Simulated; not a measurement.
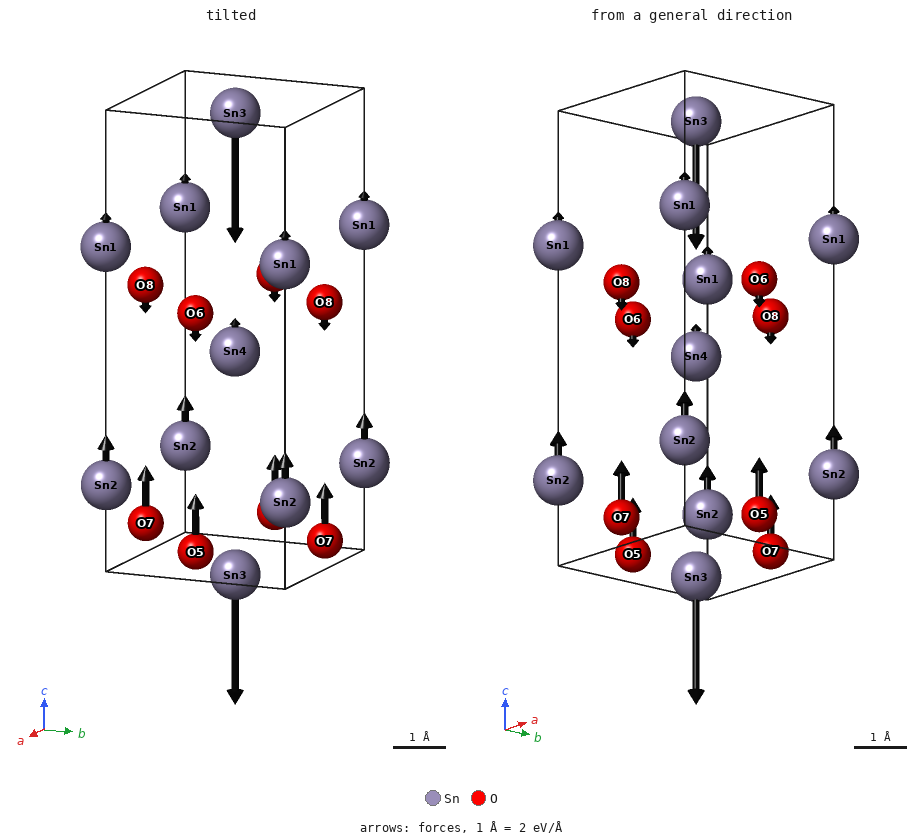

Spheres-only drawing of the structure, looking slightly off an axis and from a general direction. The lines enclose the simulation cell; boundary atoms appear with their images. The arrows are the computed forces on the atoms.

System: SnO. Electronic-structure method: DFT PBEsol, scalar-relativistic, plane waves, PAW. Parameters: 420 eV cutoff, a 10×10×4 k-point grid, Gaussian smearing of 0.15 eV, no spin polarisation.

Are the atoms in equilibrium?

No. The atoms still feel forces of up to about 4.3 eV/Å, far above a usual threshold of 0.01 to 0.03 eV/Å.

Which atom feels the largest force?

Sn3, about 4.3 eV/Å.

The initial geometry was a structure as deposited in the Crystallography Open Database. The crystal was then opened or pressed together across a cut. It was run through an electronic-structure code as a DFT input.

Timing: the PBEsol single point behind this (8 atoms in its input) took 62 s on 2 threads of AMD EPYC (Zen 3), with a peak memory of 0.76 GiB. The host was shared, and the program was a development build.
